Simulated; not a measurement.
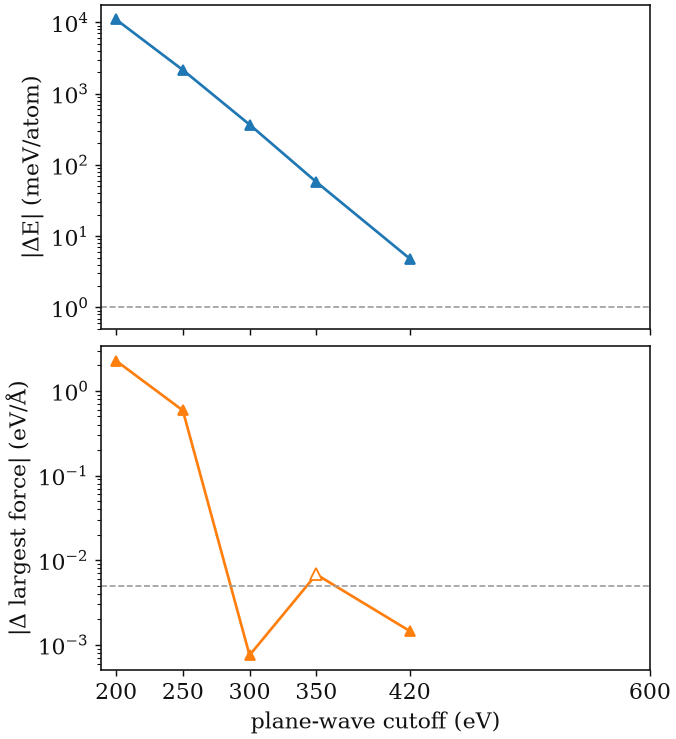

Convergence test: the plane-wave cutoff (density cutoff scaled with it) is varied and all else is held.
The run: CuO (P1, 4 atoms in the cell), by DFT PBEsol, scalar-relativistic, plane waves, PAW; 10×10×6 k-mesh, Gaussian smearing of 0.1 eV.
ΔE is the free energy less its value at the largest setting, 600 eV.
Dashed lines or grey bands mark the tolerance: 1 meV/atom and 0.005 eV/Å.
On logarithmic panels, open markers lie below the reference value and filled ones above.
The atoms sit off their equilibrium sites.

What is enough for the free energy to 1 meV/atom?

The free energy at the last setting but one, 420 eV, is still more than 1 meV/atom from the largest setting's value, so the scan doesn't show it converged. It is off by 11000 meV/atom at 200 eV, 370 meV/atom at 300 eV and 4.9 meV/atom at 420 eV (always above it). The smaller bases give higher energies, which fall towards the limit as the basis grows.

How does the largest force behave (tolerance 0.005 eV/Å)?

The largest force is within 0.005 eV/Å of the largest setting's value from 420 eV on. The agreement at 300 eV is by chance. It is off by 2.3 eV/Å at 200 eV, 0.00075 eV/Å at 300 eV and 0.0068 eV/Å at 350 eV.

Cost: 6 timed runs behind this (PBEsol single point; inputs of 4 atoms) took 21 to 69 s of wall time each (median 33 s), on one thread of Arm Neoverse V1. Launch command: `dft run input.yaml --threads 1 --pin off --max-ram 2560MiB --backend cpu --events-out ev --progress --plain --runs-dir out`. The hosts were shared, so the times are rough. The program was a development build.
